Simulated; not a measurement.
## Electronic structure of W₉S₁₆ (cell charge +3, with a compensating background) (cell with a defect) in real space

Input

```
crystal:
  lattice:
    - [-3.154089167, -5.4630426888, 0.0]
    - [6.308178334, 0.0, 0.0]
    - [0.0, 0.0, 12.1448340132]
  atoms:
    - { symbol: W, position: [0.1608672594, 0.8266217503, 0.7379778107] }
    - { symbol: W, position: [0.1609188952, 0.3338115048, 0.737946924] }
    - { symbol: W, position: [0.6504304843, 0.8249443177, 0.7354490714] }
    - { symbol: W, position: [0.6638891025, 0.3315173931, 0.7421053931] }
    - { symbol: W, position: [0.351043334, 0.1746553076, 0.2627328624] }
    - { symbol: W, position: [0.3376028148, 0.6680467326, 0.2560433759] }
    - { symbol: W, position: [0.8406000463, 0.1729848194, 0.2602232639] }
    - { symbol: W, position: [0.8405689994, 0.6659250896, 0.260228323] }
    - { symbol: S, position: [0.1822361677, 0.8521817307, 0.1295705054], spin: 0.143 }
    - { symbol: S, position: [0.1808295996, 0.3286890522, 0.1280809103], spin: 0.143 }
    - { symbol: S, position: [0.6734930609, 0.8381893641, 0.1287360074], spin: 0.143 }
    - { symbol: S, position: [0.677084472, 0.3376678792, 0.1283270206] }
    - { symbol: S, position: [0.3313529221, 0.1653948458, 0.6110631144] }
    - { symbol: S, position: [0.3212367588, 0.6604042317, 0.6065509737] }
    - { symbol: S, position: [0.8252489893, 0.164260475, 0.6096940295] }
    - { symbol: S, position: [0.8252019838, 0.6602700408, 0.6097223369] }
    - { symbol: S, position: [0.1762191909, 0.8353299076, 0.3884673701] }
    - { symbol: S, position: [0.1762614542, 0.3392839555, 0.3884400988] }
    - { symbol: S, position: [0.6700990856, 0.8341983311, 0.3871288882] }
    - { symbol: S, position: [0.6802755914, 0.3392826441, 0.391605028] }
    - { symbol: S, position: [0.3275960407, 0.1608799467, 0.8675679541], spin: 0.143 }
    - { symbol: S, position: [0.3244628436, 0.6620314707, 0.8699234622] }
    - { symbol: S, position: [0.8256181942, 0.151651661, 0.8695696235], spin: 0.143 }
    - { symbol: S, position: [0.8203648849, 0.6681961921, 0.8658063535], spin: 0.143 }
    - { symbol: W, position: [-0.0016538384, -0.0021993596, -0.0001327912], spin: 0.143 }
  host:
    lattice:
      - [3.154089167, 0.0, 0.0]
      - [-1.5770445835, 2.7315213444, 0.0]
      - [0.0, 0.0, 12.1448340132]
    atoms:
      - { symbol: W, position: [0.3333333333, 0.6666666667, 0.75] }
      - { symbol: W, position: [0.6666666667, 0.3333333333, 0.25] }
      - { symbol: S, position: [0.3333333333, 0.6666666667, 0.1203422033] }
      - { symbol: S, position: [0.6666666667, 0.3333333333, 0.6203422033] }
      - { symbol: S, position: [0.3333333333, 0.6666666667, 0.3796577967] }
      - { symbol: S, position: [0.6666666667, 0.3333333333, 0.8796577967] }
total_charge: 3
basis:
  ecutwfc: 420
  xc_grid: 2
kpoints:
  mp_grid: { grid: [3, 3, 2], shift: [0.0, 0.0, 0.5] }
hamiltonian:
  xc: pbe
  dispersion: d3bj
scf:
  occupations: { method: gaussian, width: 0.01 }
output:
  forces: true
  stress: false
  eigenvalues: true
  populations: true
  charged_corrections:
    defect_position: [0.0, 0.0, 0.0]
    epsilon: [[14.17, 0.0, 0.0], [0.0, 14.17, 0.0], [0.0, 0.0, 6.6534]]
  write_density: true
  write_potential: true
  elf: true
  volumetric_format: npy
magnetization:
  spin_polarized: true
relax:
  adjacent_minimum: "off"
  f_tol: 0.025
  max_steps: 45
```

Run with:

```sh
dft run input.yaml --threads 4 --pin off --max-ram 10240MiB --backend cpu --events-out ev --progress --plain --runs-dir out
```

The fields are those of the run's last geometry, not of the input's.

Spin-polarised.

Theory: DFT PBE+D3(BJ), scalar-relativistic, plane waves, PAW.

In a PAW calculation such maps are meaningful between the atoms, not at the nuclei.

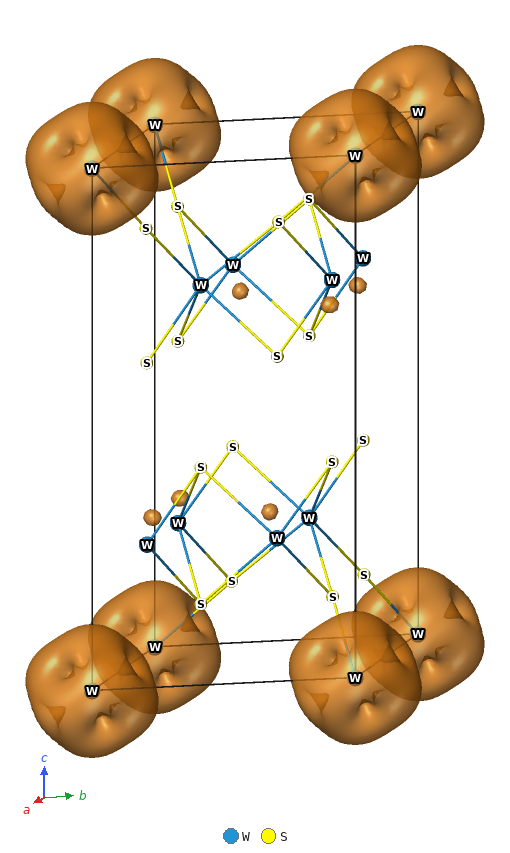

Figure 1. Isosurface of the spin density at +0.04 e/Å³ (orange), seen slightly off an axis. Sticks mark near contacts.

Where is the spin, and how is it ordered?

The largest spin moments sit on W: +1.5 μB in one cell of 25 atoms, with smaller moments on other sites: W (up to +0.05 μB): with much of the spin spread outside that site. The cell of the calculation (25 atoms) carries 3.0 μB of net spin moment.

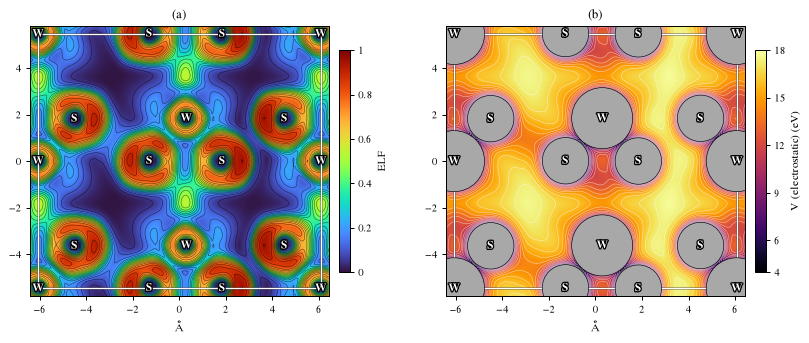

Figure 2. (a) ELF; (b) electrostatic potential (local pseudopotential plus Hartree) felt by an electron on the (110) plane of the calculation cell. Grey discs cover the atomic cores in the potential map.

What do the fields say about this system?

- The section cuts through W and S sites.
- W–S (2.41 Å): the ELF peaks at about 0.85 in the valence shell of S, 0.8 Å from its nucleus, and is about 0.45 at the midpoint.
- The features right at W lie inside the PAW spheres, where the map follows smoothed inner orbitals and isn't to be read closely.
- Outside the cores the potential energy rises away from the atoms and is highest about 2.2 Å from the nearest atoms; its zero is arbitrary.

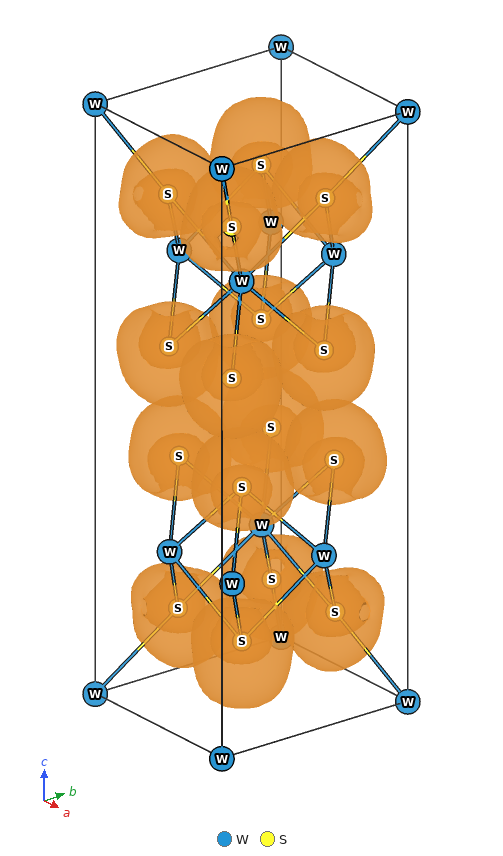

Figure 3. Isosurface of the electron localisation function at 0.75 (orange), seen slightly off an axis. Only the valence region is drawn (cores and ρ < 0.01 e/Å³ removed). Sticks mark near contacts.

Identify the bonds, lone pairs and shells in this picture.

The surface consists of 16 regions wrapped around S (the valence shell of each), counted in one cell of 25 atoms. Regions shared between cells count once. Profiles from the grid: W–S (2.40 Å): the ELF peaks at about 0.85 in the valence shell of S, 0.8 Å from its nucleus, and is about 0.50 at the midpoint.

Metal or insulator at this level of theory?

It is gapped, with a Kohn–Sham gap of 0.30 eV on the k-point mesh (the band edges may lie off the mesh, which would make the gap smaller).

Timing: the PBE+D3(BJ) relaxation behind this (25 atoms in its input) took 4.7 min of wall time on 4 threads of Arm Neoverse V1, with a peak memory of 2 GiB. The machine was shared with other jobs. The program was a development build.
